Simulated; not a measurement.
System: GaP, space group F-43m (No. 216).

Starting cell:
```
CELL_PARAMETERS angstrom
0.00000 2.72525 2.72525
2.72525 0.00000 2.72525
2.72525 2.72525 0.00000
ATOMIC_POSITIONS crystal
Ga 0.00000 0.00000 0.00000
P 0.75000 0.75000 0.75000
```

How it was computed, with an electronic-structure code: plane-wave DFT, no spin polarisation; energies at scaled volumes of the given cell, shape and fractions fixed, counted from the fit's minimum, third-order Birch-Murnaghan fit. Level: BPBE.

```
       setting        value
        k mesh        8×8×8
   occupations  Fermi–Dirac
smearing width      0.05 eV
    potentials   built-in PAW
   wave cutoff       420 eV
density cutoff      1680 eV
```

Describe the result: the energy and pressure against volume. The volume takes the values 19.03, 19.43, 19.84, 20.24, 20.65, 21.05, 21.45 Å³/atom.

A third-order Birch–Murnaghan fit gives V0 = 20.84 Å³/atom, B0 = 76.9 GPa and B′ = 4.5. The energy is 44.90 meV/atom at volume 19.03 Å³/atom and 4.10 meV/atom at 21.45 Å³/atom; the lowest computed point is at volume 20.65 Å³/atom (0.46 meV/atom). The pressure falls from 8.61 GPa at volume 19.03 Å³/atom to −2.08 GPa at 21.45 Å³/atom, and changes sign near 20.85 Å³/atom.

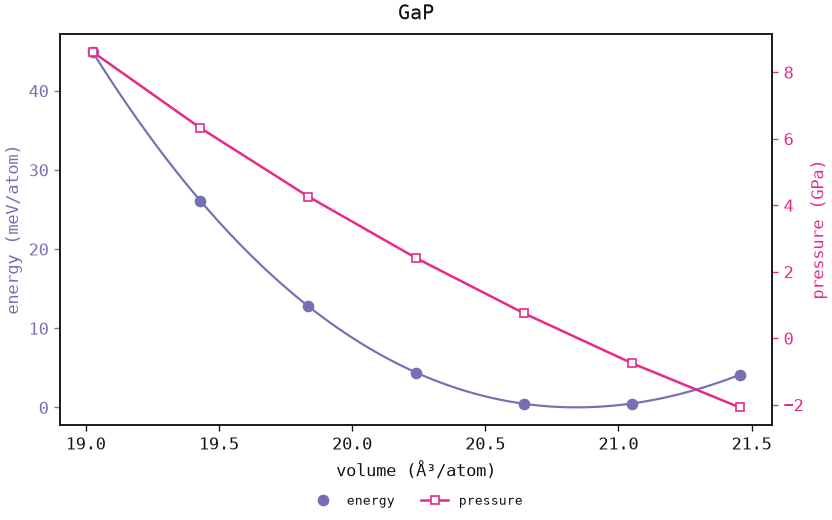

Caveats: the functional was run on potentials made for another functional.

The BPBE equation of state behind this (2 atoms in its input) needed 7.4 s of wall time on 2 threads of Arm Neoverse V2. The host was shared with other jobs. The program was a development build.
